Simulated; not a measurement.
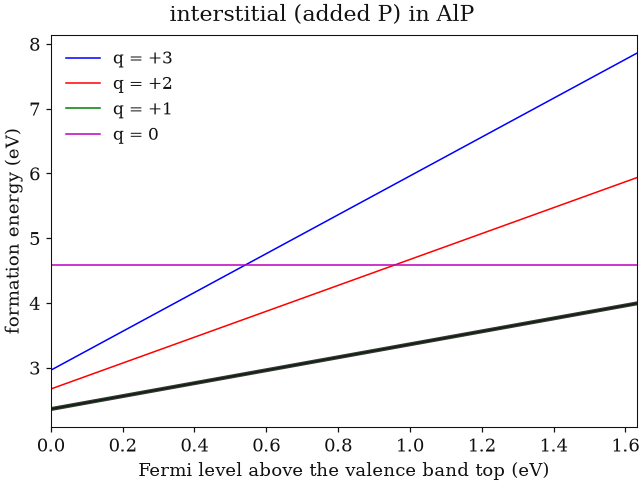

Computed with an electronic-structure code: charge states of a point defect in a periodic supercell, each relaxed, energies over the elements' standard states with the Fermi level at the host's valence band top, point-charge and potential alignment terms added, no band filling term, levels over that top; plane waves with PAW datasets; energies extrapolated to zero smearing. Level: PBE, allowed.

- host atoms in supercell: 32
- wave cutoff: 420 eV
- k mesh: 2×2×2
- occupations: Gaussian
- smearing width: 0.01 eV
- k shift: (0.5, 0.5, 0.5) (mesh steps)
- start displacement: 0.06 Å
- defect kind: interstitial
- removed element: none
- added element: P
- defect place: (0.25, 0.25, 0.25) (fraction of the host cell vector)
- host gap: 1.632 eV
- static dielectric xx yy zz: (10.38, 10.38, 10.38)

Cell as given: a = 3.894 Å, b = 3.894 Å, c = 3.894 Å, α = 60.00°, β = 60.00°, γ = 60.00°; 2 atoms.

Figure. Formation energy of each charge state against the Fermi level for interstitial (added P) in AlP. The thick line follows the lowest charge state; the axis spans the host's computed gap.

Of the charges run, +1 is the lowest at every Fermi level in the gap, so no transition level between them lies inside it. Of the charges run, the lowest is +1 at the valence band top, +1 at mid-gap and +1 at the conduction band bottom, 1.63 eV higher. With the Fermi level at mid-gap the formation energy is 3.2 eV against the elements' standard states.

Keep in mind: a crossing between the sampled k points may be missed; charged cell in a neutralising background; coarse k mesh; fractional moment from partly filled bands; narrow smearing for a metal; potential alignment in doubt; random start near the defect, other minima possible; small supercell.

Wall times: PBE single point (32 atoms), 3.9 s on 4 threads of Arm Neoverse V1; PBE relaxation (4 runs, 33 atoms), 36 s to 2.8 min each on 4 threads of Intel Xeon 6975P-C (Granite Rapids). Launch command of the longest: `dft run input.yaml --threads 4 --pin off --max-ram 10240MiB --backend cpu --events-out ev --progress --plain --runs-dir out`. The times give a sense of scale, and aren't a controlled comparison. The machines were shared with other jobs. The program was a development build.
